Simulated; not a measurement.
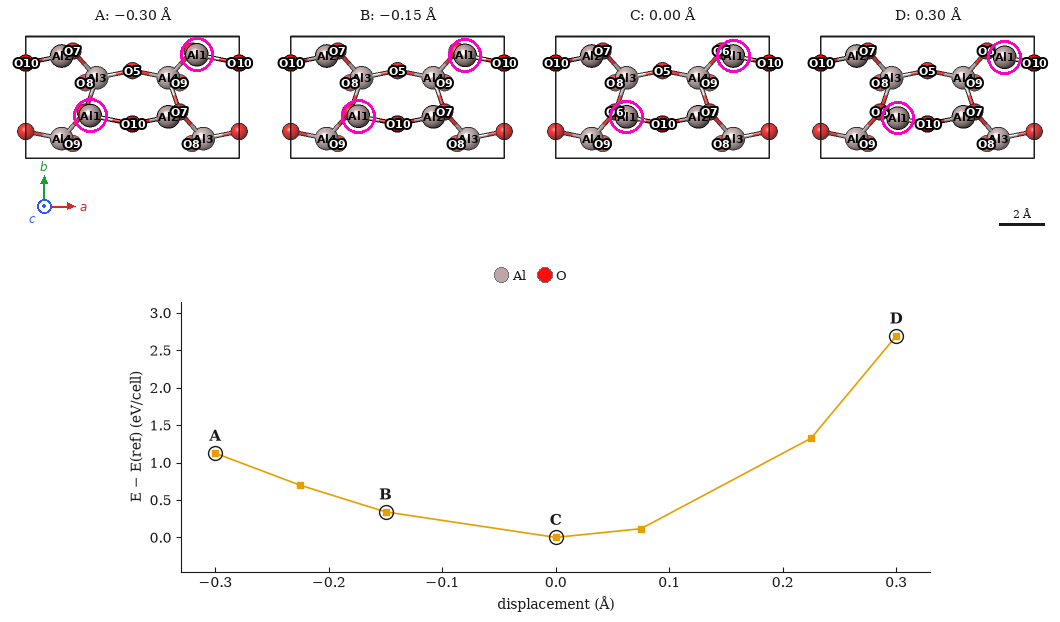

Crystalline Al2O3 (Cmc2_1): Al1 (one in each cell of 10 atoms) is moved towards the nearest copy of atom 10 (O) at 1.681 Å, all else fixed. The lettered frames are marked on the plot. A ball-and-stick model of the conventional cell (2 times the calculation's cell), seen along the c axis. The ringed atoms are those of the scanned coordinate.  Lengths and directions refer to the drawn axes.

These are results of DFT r2SCAN, scalar-relativistic, plane waves, PAW, not measurements. (plane-wave cutoff 500 eV; k-point mesh 6 × 6 × 6; occupations gaussian; smearing width 0.05 eV; no spin polarisation). Energies (free energies at the smearing named) are counted from the relaxed crystal.

Read off the main features of the energy profile.

Of the computed points the lowest is at the displacement 0.00 Å, 0.00 eV/cell. A fit over the points gives a curvature at zero of about 40 eV/Å². The well is lopsided: at ±0.300 Å the energy is 2.4 times higher on the positive side. At the highest point the shortest interatomic distance is 1.38 Å, against 1.68 Å in the reference. The distortion takes the space group from Cmc2_1 to P1.

Cost: 7 of the runs behind this (r2SCAN single point; inputs of 10 atoms) took 22 to 56 s of wall time each (median 51 s), on 2 threads of Arm Neoverse V1. Launch command: `dft run input.yaml --threads 2 --pin off --max-ram 5120MiB --backend cpu --events-out ev --progress --plain --runs-dir out`. The hosts were shared with other jobs. The program was a development build.
